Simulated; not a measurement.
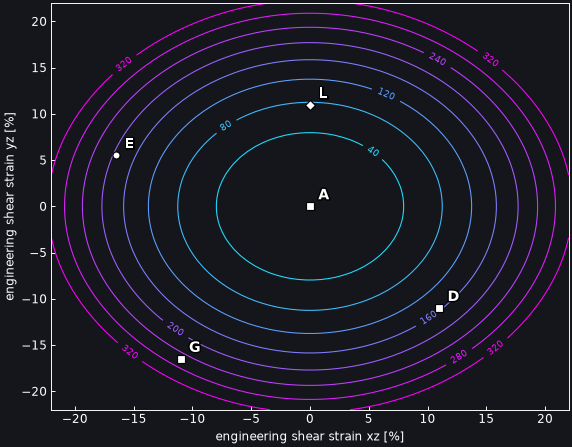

Si₇Ge (P-43m, No. 215; 8 atoms in the cell). The energy is mapped over two homogeneous strains (x, y and z along the cube axes). The first coordinate is: engineering shear strain xz; the second: engineering shear strain yz. Nothing is relaxed (fractional coordinates fixed). The grid has 9 × 9 points; 15 points were computed and 66 follow by symmetry. Points are written as (first, second). Energies: meV/atom, counted from the lowest grid point. The band gap closes in part of the range. All numbers below come from DFT PBE, scalar-relativistic, plane waves, PAW. Settings: cutoff 420 eV, k-mesh 6×6×6, gaussian smearing 0.05 eV, no spin polarisation.

Drawn: contour lines labelled in meV/atom (none above 320), lettered points. Between grid points the surface is interpolated.

**What kind of point is each of A, D, E, G, L: minimum, saddle, maximum or slope?**

A: minimum; D: on a slope; E: on a slope; G: on a slope; L: on a slope. (In these two coordinates alone; a stationary point may lie a little off the grid point.)

**Which space group has the cell at each letter?**

A: P-43m; D: Cm; E: P1; G: P1; L: Cmm2.

PAW datasets: the set soft_1.

The run behind this (8 atoms in its input) needed 2.6 min on 2 threads of Intel Xeon 6975P-C (Granite Rapids). The command was `dft run input.yaml --threads 2 --pin off --max-ram 4096MiB --backend cpu --events-out ev --progress --plain --runs-dir out`. The host was shared, so the time is rough. The program was a development build.
